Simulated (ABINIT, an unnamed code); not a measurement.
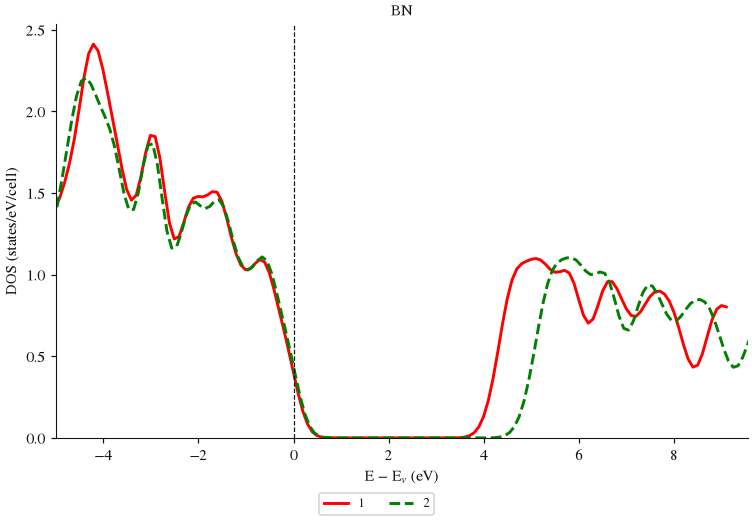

Total densities of states of layered hexagonal BN, space group P6_3/mmc (No. 194), 4 atoms in the cell (a = 2.498 Å, c = 6.636 Å (hexagonal axes)), by two methods on the same cell. The DOS curves are built from the levels of the k mesh with Gaussians 0.55 eV wide, which also blur the band edges; ripples of that width can come from the mesh. Each is counted from its own valence-band top.

### Which curve is which? The methods: LDA (ABINIT), r2SCAN (unnamed-code LAPW).

1 is LDA (ABINIT); 2 is r2SCAN (unnamed-code LAPW). LDA (ABINIT) gives a gap of 4.08 eV and r2SCAN (unnamed-code LAPW) gives a gap of 4.81 eV.

Settings. LDA (ABINIT): PseudoDojo NC SR LDA v0.4 stringent, no spin polarisation, no spin-orbit coupling, 12×12×4 k mesh, 1143 eV cutoff, Fermi-Dirac smearing of 0.05 eV (ABINIT). r2SCAN (unnamed-code LAPW): all-electron LAPW, no spin polarisation, no spin-orbit coupling, 12×12×4 k mesh, Fermi-Dirac smearing of 0.05 eV (unnamed code).

Gaps are the smallest over all k points computed. The two runs differ in program as well. LDA, GGA and most meta-GGA functionals understate gaps.

The unnamed code was a development build.
